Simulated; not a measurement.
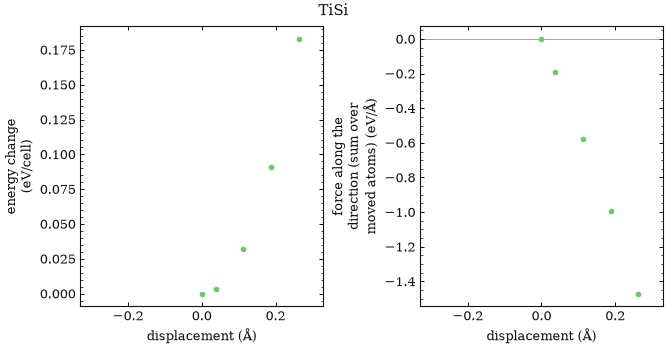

The figure shows the energy change and force along the direction (sum over moved atoms) against displacement for TiSi, space group Cmmm (No. 65).

The given structure:
```xyz
2
Lattice="1.8162 -2.1176 0.0000 1.8162 2.1176 0.0000 0.0000 0.0000 3.8039" Properties=species:S:1:pos:R:3 pbc="T T T"
Ti    1.8162    0.0000    0.0000
Si    0.0000    0.0000    1.9020
```

Calculation: all atoms of one element of a crystal moved along a line, all else fixed, by plane-wave density functional theory with PAW datasets, free energies less that of the undisturbed cell; scalar-relativistic. Level: PBE, no spin polarisation.

- wave cutoff: 420 eV
- k mesh: 18×18×12
- occupations: Gaussian
- smearing width: 0.15 eV
- k shift: (0, 0, 0) (mesh steps)
- start: as given
- moved element: Si
- direction: (0.5774, 0.5774, 0.5774) (Cartesian unit vector)

The points at displacement −0.225, −0.075, 0.15 and 0.3 follow from computed ones by symmetry.

The points at displacement −0.3000 Å, −0.2250 Å, −0.1500 Å, −0.0750 Å, 0.0750 Å, 0.1500 Å, 0.2250 Å and 0.3000 Å are left out of the plot. What values does the calculation give there?

```tsv
displacement (Å)	energy change (eV/cell)	force along the direction (sum over moved atoms) (eV/Å)
-0.3000	0.2428	1.73
-0.2250	0.1323	1.23
-0.1500	0.0574	0.78
-0.0750	0.0141	0.38
0.0750	0.0141	-0.38
0.1500	0.0574	-0.78
0.2250	0.1323	-1.23
0.3000	0.2428	-1.73
```

Caveats: reference crystal is not relaxed.

Run times: 9 of the runs behind this (PBE single point; inputs of 2 atoms) needed 16 to 94 s of wall time each (median 62 s), on one thread of Arm Neoverse V1. Launch command: `dft run input.yaml --threads 1 --pin off --max-ram 2560MiB --backend cpu --events-out ev --progress --plain --runs-dir out`. The hosts were shared, so the times are rough. The program was a development build.
